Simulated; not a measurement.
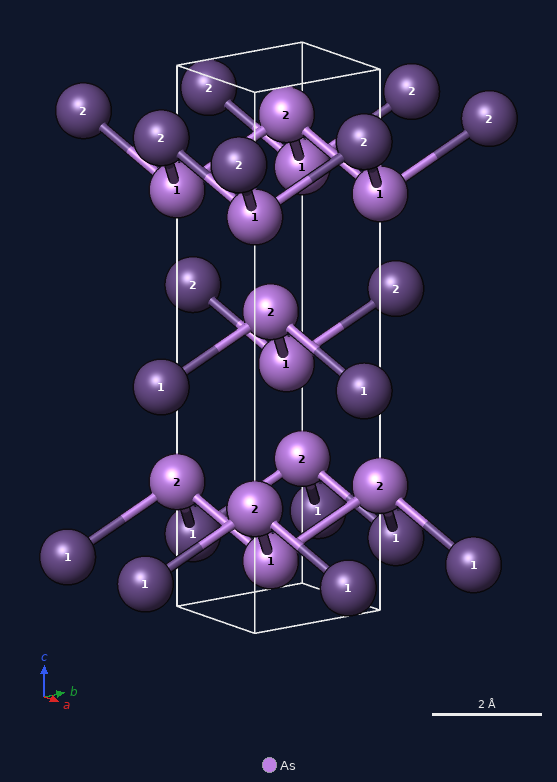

**Figure 1.** The input geometry (ball-and-stick view of the cell 3 times as large as that of the calculation, set on its symmetry axes, seen slightly off an axis; neighbours outside the cell are drawn fainter; atoms are numbered from 1 in the order of the input). An atom can appear more than once, as a periodic image. Near neighbours in the periodic cell (some may lie outside the picture): As has 3 As at 2.53 Å.

# Run report: As, band-structure calculation

The run: band-structure calculation of As (R-3m, 2 atoms in the cell). Method and program: DFT PBE+D3(BJ), scalar-relativistic, plane waves, PAW, no spin polarisation.

The structure derives from an entry of the Crystallography Open Database. Figures and captions count atoms from 1; the log counts them from 0 in places.

## Input file
```yaml
crystal:
  lattice:
    - [1.8920118308, 1.0923535398, 3.3664615696]
    - [-1.8920118308, 1.0923535398, 3.3664615696]
    - [0.0, -2.1847070796, 3.3664615696]
  atoms:
    - { symbol: As, position: [0.7696809754, 0.7696809754, 0.7696809754] }
    - { symbol: As, position: [0.2303190246, 0.2303190246, 0.2303190246] }
basis:
  ecutwfc: 420
kpoints:
  mp_grid: { grid: [12, 12, 12] }
  band_path:
    path:
      - [[0.0, 0.0, 0.0], [0.5, 0.5, 0.5], [0.76314129, 0.23685871, 0.5]]
      - [[0.5, -0.23685871, 0.23685871], [0.5, 0.0, 0.0], [0.0, 0.0, 0.0], [0.36842935, -0.36842935, 0.0]]
      - [[0.63157065, 0.0, 0.36842935], [0.5, 0.0, 0.5], [0.0, 0.0, 0.0]]
    npoints: 14
hamiltonian:
  xc: pbe
  dispersion: d3bj
scf:
  occupations: { method: gaussian, width: 0.1 }
  n_extra_bands: 6
output:
  forces: true
  stress: true
  eigenvalues: true
  populations: true
  dos: { projected: true, de: 0.02, nscf_kmesh: { grid: [18, 18, 18] } }
  bader: true
  write_density: true
  write_potential: true
  elf: true
  volumetric_format: npy
```

Launch command:
```bash
dft run input.yaml --threads 1 --pin off --max-ram 2560MiB --backend cpu --events-out ev --progress --plain --runs-dir out
```

## Output
```
scf.n_extra_bands = 6 over 15 filled bands (N_el = 30.0): the run solves 21 bands
Engine: dft, aarch64-unknown-linux-gnu
Pseudopotentials: kind: paw
Pseudopotential: As, paw, valence charge 15, recommended cutoff 420 eV (normal), As.paw
Functional definition: PBE
  parameter kappa = 0.804
  parameter beta = 0.06672455060314922
  exchange = pbe_x(kappa = kappa, mu = beta*pi^2/3)
  correlation = pbe_c(beta = beta)
Crystal: 2 atoms, lattice volume = 41.746 Å³
Basis set: ecut = 420 eV, 821 PW (Γ), exchange–correlation on 54×54×54 points (8 copies of the dense FFT grid, shifted against one another)
Bands: 21, of which v1, the nominal top of the filled ones, is band 15 counted from 1 (14 counted from 0)
Symmetry: 12 space group operations
Space group: R-3m (ITA 166), of the structure as read, at distance tolerance 3.5e-5 Å
k-points: 189 of 1728
Non-local potential: As, projectors of the file, l = 0: 2, l = 1: 2, l = 2: 3, l = 3: 1
PAW form: soft (Blöchl's): semilocal exchange-correlation on the pseudo side does not see the compensation charge
PAW one-centre angular grid: As, 590 points (default); XC on 64 Gauss nodes
Initial density: superposition of atomic densities (neutral atoms: chi_scale 0, normalization atom), corrected by the library's trained network
Initial wavefunctions: pseudopotential atomic-orbital guess
Functional: x = pbe(κ = 0.804, μ = 0.2195149727645171), c = pbe(β = 0.06672455060314922)
SCF iter   1: F=—  HF=-9713.109079 eV  |F-HF|=—  |Δ(HF+E_count)|=         —  Δρ=1.60e-3  dr2=9.80e-4  ethr=1.77e-3  ⟨swp⟩=5.4  Hψ=18732  notcnv=0
preconditioner: auto → Kerker (q_TF=auto, 2.582 Å⁻¹)  [metal: Δε(μ)=0.069 eV  Ē_g=12.300 eV  σ=0.100 eV  W_gap=0.34  n_scr=14 (ndim 8)  ℏωp=18.2 eV  f_vac=0.004  D(μ)=0.10/eV (n_scr^D=0)]
SCF iter   2: F=—  HF=-9713.108891 eV  |F-HF|=—  |Δ(HF+E_count)|=   1.88e-4  Δρ=9.59e-4  dr2=3.31e-4  ethr=3.27e-6  ⟨swp⟩=2.3  Hψ=8405  notcnv=0  defer=3
SCF iter   3: F=—  HF=-9713.108994 eV  |F-HF|=—  |Δ(HF+E_count)|=   1.03e-4  Δρ=2.72e-4  dr2=3.78e-5  ethr=1.10e-6  ⟨swp⟩=2.0  Hψ=6486  notcnv=0  defer=3
SCF iter   4: F=—  HF=-9713.108969 eV  |F-HF|=—  |Δ(HF+E_count)|=   2.46e-5  Δρ=1.22e-4  dr2=7.38e-6  ethr=1.26e-7  ⟨swp⟩=2.0  Hψ=6487  notcnv=0  defer=3
SCF iter   5: F=—  HF=-9713.108968 eV  |F-HF|=—  |Δ(HF+E_count)|=   1.43e-6  Δρ=4.13e-5  dr2=9.15e-7  ethr=2.46e-8  ⟨swp⟩=2.0  Hψ=6487  notcnv=0  defer=3
SCF iter   6: F=—  HF=-9713.108967 eV  |F-HF|=—  |Δ(HF+E_count)|=   8.08e-7  Δρ=1.68e-5  dr2=1.67e-7  ethr=3.05e-9  ⟨swp⟩=2.0  Hψ=6486  notcnv=0  defer=3
SCF iter   7: F=-9713.108967 eV  HF=-9713.108967 eV  |F-HF|=6.96e-9  |Δ(HF+E_count)|=   3.44e-8  Δρ=4.48e-6  dr2=1.15e-8  ethr=3.33e-10  ⟨swp⟩=10.2  Hψ=24047  notcnv=0
SCF 1 converged in 7 iterations: F = -9713.108967 eV  dr2 = 1.15e-8
  greatest PAW one-centre occupation: 0.999 electrons in one spin orbital (limit 2), on the As atom at site 1 (counted from 0), in its partial waves of l = 2
```

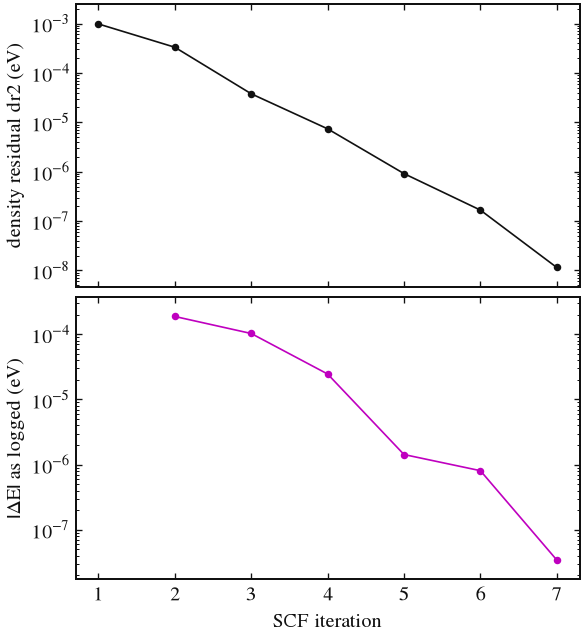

**Figure 2.** Convergence of the self-consistent field: density residual dr2 and size of the energy change against the SCF iteration. The residual falls at every step.

```
NSCF: frozen V_eff on 101 k-points
NSCF: frozen V_eff on 580 k-points
SCF converged after 7 iterations
Free energy (F): -9713.108967 eV
Harris-Foulkes:  -9713.108967 eV  (|F-HF|=6.96e-9)
Internal energy: -9713.108478 eV  (E = F + TS)
E sigma→0 (E₀):  -9713.108723 eV
Entropy (-TS):   -0.000489 eV (-0.244 meV/atom)
Fermi energy:    11.214691 eV
--- Per-component energies (eV) ---
  E_band       = -453.490463
  E_kinetic    = 205.493924
  E_local      = -3251.873593  (includes V_loc(G=0)·N_el)
  E_nonlocal   = -1341.363723
  E_hartree    = 1813.621576
  E_xc         = -158.823259
  E_vxc        = -158.932890  (∫ρ·V_xc dr)
  E_paw        = -3669.204873  (= ΣΔE_a)
  E_vpaw       = 465.939270  (= ΣTr[D̂ρ^β])
  E_aug_tail   = 0.000015  (compensation charges beyond the density's cutoff)
  E_ewald      = -3310.091282
  E_disp       = -0.867264  (pairwise vdW)
  E_smearing   = -0.000489  (= −TS)
  E_closure    = 0.000000  (closes the sum)
  Σ components = -9713.108967   (vs F -9713.108967, Δ=0.00e0)
--- Forces (eV/Å), atoms counted from 1 ---
  atom   1  As    -0.00000000     0.00000000    -0.00230616
  atom   2  As     0.00000000    -0.00000000     0.00230616
  max |Σ_I F_I| component: 2.31e-18 eV/Å
--- Stress (GPa, compression-positive) ---
        0.005197       0.000000      -0.000000
        0.000000       0.005197      -0.000000
       -0.000000      -0.000000       0.009409
  P = ⅓ Tr σ = 0.0066 GPa (0.066 kbar)
--- Band table (eV; the first three rows and the last of 189) ---
  k-point 0: bands = ["-25.1050", "-25.1050", "-25.0609", "-25.0609", "-25.0331", "-24.9951", "-24.9951", "-24.9833", "-24.9495", "-24.9495", "-3.9225", "5.6280", "8.8298", "9.1336", "9.1336", "13.3445", "14.3487", "14.3487", "17.7427", "17.7427", "18.1308"]
  k-point 1: bands = ["-25.1039", "-25.1029", "-25.0601", "-25.0594", "-25.0324", "-24.9960", "-24.9954", "-24.9846", "-24.9514", "-24.9509", "-3.8283", "5.2312", "8.8559", "9.0877", "9.2207", "13.4153", "14.1307", "14.1908", "17.2533", "17.6803", "17.7660"]
  k-point 2: bands = ["-25.1006", "-25.0969", "-25.0579", "-25.0554", "-25.0304", "-24.9989", "-24.9966", "-24.9882", "-24.9566", "-24.9547", "-3.5473", "4.2722", "8.7905", "8.9736", "9.5199", "13.2411", "13.6616", "13.7306", "16.9014", "17.6137", "17.9749"]
  k-point 188: bands = ["-25.0856", "-25.0856", "-25.0532", "-25.0532", "-25.0250", "-24.9993", "-24.9993", "-24.9904", "-24.9716", "-24.9716", "-2.2347", "0.8312", "9.4958", "9.4958", "10.5887", "11.5913", "11.5913", "12.7709", "19.7444", "22.0930", "22.0930"]
--- Löwdin populations: 2 sites ---
  site symbol       q [e]
     0     As     14.9621
     1     As     14.9621
  spilling = 0.002525 (of n_electrons = 30.000000)
--- Bader charges: 2 sites ---
  site symbol  charge [e]  shift [e]
     0     As      0.0000     0.0000
     1     As      0.0000     0.0000
  estimated error of the sums over rays = 2.4e-4 e
```

## File bader_charges.tsv
```
# site	symbol	x_ang	y_ang	z_ang	partial_charge_e	electrons	volume_ang3	relative_density_drop	shared_charge_e	partial_wave_shift_e
# quadrature_error_electrons = 2.4e-4
0	As	0.0000	0.0000	7.7733	0.00000	33.00000	20.87	-	0.00000	0.00000
1	As	0.0000	0.0000	2.3261	0.00000	33.00000	20.87	-	0.00000	0.00000
```

## File populations.tsv
```
# site	symbol	l	j	q
# orbitals = lowdin
# n_electrons = 30.000000
# spilling = 0.002525
0	As	0_4S	-	1.788183
0	As	1_4P	-	3.174970
0	As	2_3D	-	9.998972
1	As	0_4S	-	1.788183
1	As	1_4P	-	3.174970
1	As	2_3D	-	9.998972
```

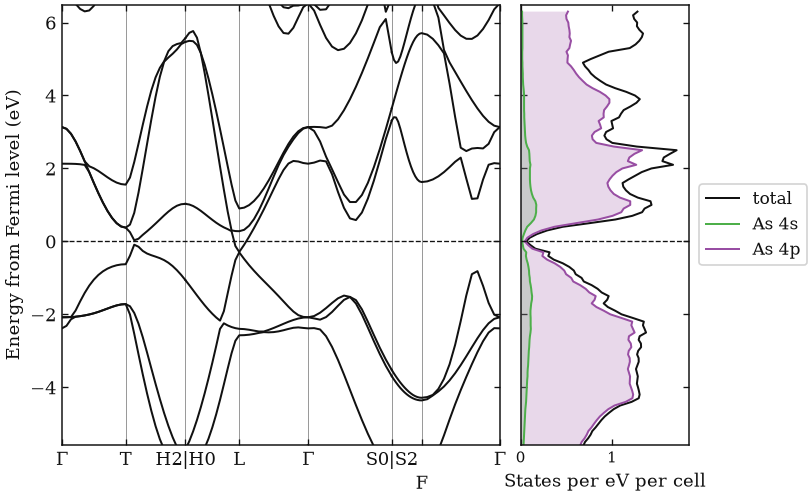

**Figure 3.** Band structure along Γ–T–H2|H0–L–Γ–S0|S2–F–Γ and density of states (projected on Löwdin-orthogonalised atomic shells), with energies from the Fermi level. Bands cross the Fermi level: a metal at this level of theory.

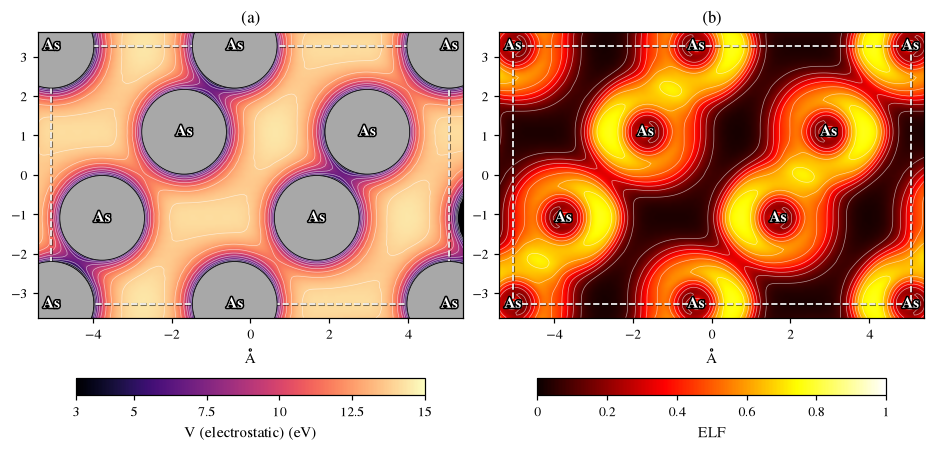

**Figure 4.** (a) electrostatic potential (local pseudopotential plus Hartree) felt by an electron; (b) ELF on the (110) plane of the conventional cell. Grey discs, where drawn, cover atomic cores. The section cuts through As sites. As–As (2.53 Å): the ELF peaks at about 0.75 between the atoms, which marks a covalent bond. Outside the cores the potential energy rises away from the atoms and is highest about 2.3 Å from the nearest atoms; outside the discs it spans about 11 eV, and its zero is arbitrary. The plotted fields are those of the smooth pseudo-waves, so they aren't physical inside the PAW spheres.

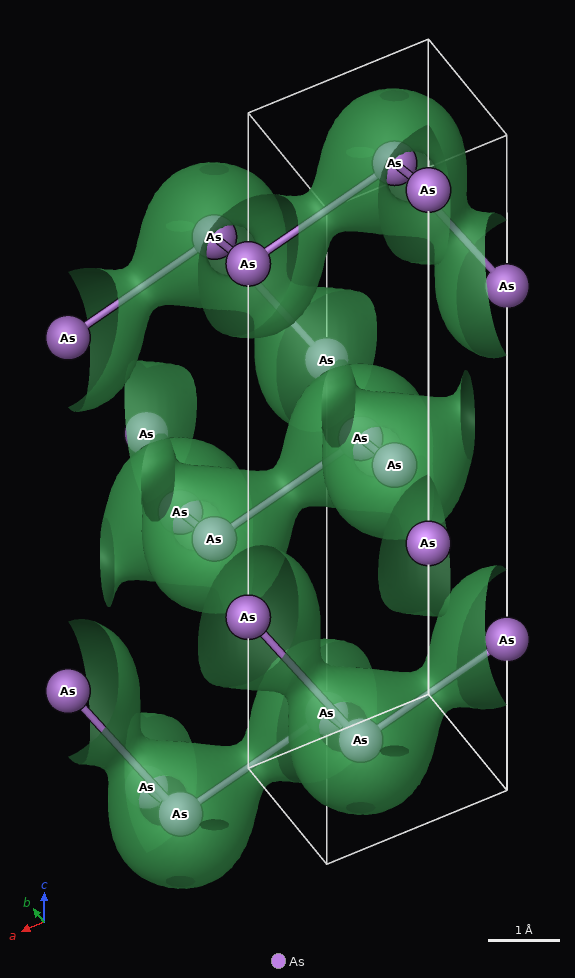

**Figure 5.** Isosurface of the valence pseudo-density at 0.4 e/Å³ (green), seen at an oblique angle. Sticks mark near contacts. The outline is the cell set on symmetry axes. At this value the density is joined into sheets; it holds about 85 % of the electrons treated as valence. On the grid the lowest density along these lines, outside the cores, is 0.49 e/Å³ (As–As, 2.53 Å).

## Key numbers

```csv
quantity,value
outcome,converged
space group (tolerance 0.01 Å),R-3m (166)
electrons treated,30
free energy,−9713.1090 eV
Fermi energy,11.215 eV
gap on the k-point mesh,none (metallic)
pressure,0.01 GPa
largest force (length of the vector),0.002 eV/Å
hardware,"1 thread of Arm Neoverse V2, 24 GiB of memory available, shared host"
wall time,37 s
peak memory,0.52 GiB
```
